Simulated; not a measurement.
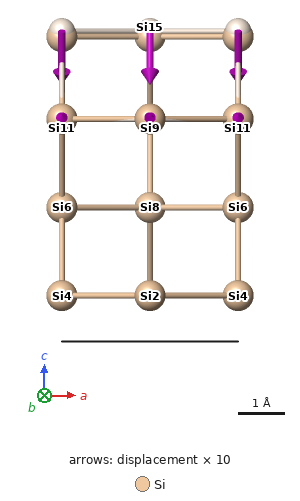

This is a constrained relaxation of a slab of composition Si (cut from the Fd-3m phase). The starting structure is drawn faded, the final one solid; purple arrows show the displacements, magnified 10 times.

Style: ball-and-stick. Shown: the cell of the calculation, outlined in the plane, without the vacuum, along the b axis.

Case: lower part held, upper part relaxed from the bulk's places. The slab is the (1 1 0) face of Si. 8 atoms are held fixed.

These are results of an electronic-structure code, DFT PBEsol, scalar-relativistic, plane waves, PAW, not measurements.

Input
```yaml
crystal:
  lattice:
    - [3.8417168286, 0.0, 0.0]
    - [0.0, 10.8660160835, 0.0]
    - [0.0, 0.0, 20.7625752429]
  atoms:
    - { symbol: Si, position: [0.5, 0.5, 0.3612268667] }
    - { symbol: Si, position: [0.5, 0.0, 0.3612268667] }
    - { symbol: Si, position: [0.0, 0.625, 0.3612268667] }
    - { symbol: Si, position: [0.0, 0.125, 0.3612268667] }
    - { symbol: Si, position: [0.0, 0.75, 0.4537422889] }
    - { symbol: Si, position: [0.0, 0.25, 0.4537422889] }
    - { symbol: Si, position: [0.5, 0.875, 0.4537422889] }
    - { symbol: Si, position: [0.5, 0.375, 0.4537422889] }
    - { symbol: Si, position: [0.5, 0.0, 0.5462577111] }
    - { symbol: Si, position: [0.5, 0.5, 0.5462577111] }
    - { symbol: Si, position: [0.0, 0.125, 0.5462577111] }
    - { symbol: Si, position: [0.0, 0.625, 0.5462577111] }
    - { symbol: Si, position: [0.0, 0.25, 0.6387731333] }
    - { symbol: Si, position: [0.0, 0.75, 0.6387731333] }
    - { symbol: Si, position: [0.5, 0.375, 0.6387731333] }
    - { symbol: Si, position: [0.5, 0.875, 0.6387731333] }
basis:
  ecutwfc: 420
kpoints:
  mp_grid: { grid: [9, 4, 1] }
hamiltonian:
  xc: pbesol
scf:
  occupations: { method: gaussian, width: 0.05 }
output:
  forces: true
  eigenvalues: true
  write_density: true
  write_potential: true
  elf: true
  volumetric_format: npy
relax:
  adjacent_minimum: "off"
  f_tol: 0.02
  max_steps: 90
  constraints: [{ sites: [0, 1, 2, 3, 4, 5, 6, 7] }]
efield:
  axis: 3
  dipole_correction: true
  ramp_width: 0.04
```

Launched with:
```bash
dft run input.yaml --threads 2 --pin off --max-ram 5120MiB --backend cpu --events-out ev --progress --plain --runs-dir out
```

### What did the optimiser do to the structure, and how much energy did it gain?

The energy falls by 0.116 eV per cell of the calculation in 3 geometry steps. Largest force component left free by the constraints: 0.43 eV/Å at the start, 0.01 eV/Å at the end. The largest moves, 0.13 Å, are those of Si13, Si14, Si15 and Si16. Si15 goes at 27° to the normal (−c side). The cell doesn't change. Among the contacts that change: Si13–Si15 2.353 → 2.286 Å, Si10–Si15 2.353 → 2.300 Å, Si10–Si12 2.353 → 2.328 Å, Si5–Si12 2.353 → 2.373 Å. Among the angles between lasting bonds that change: Si15–Si13–Si15 109.5° → 114.3°, Si8–Si10–Si15 109.5° → 105.7°. Cost: 4.5 min on 2 threads of Intel(R) Xeon(R) Processor @ 2.50GHz (Skylake/Cascade Lake) (shared host), peak memory 1.2 GiB.
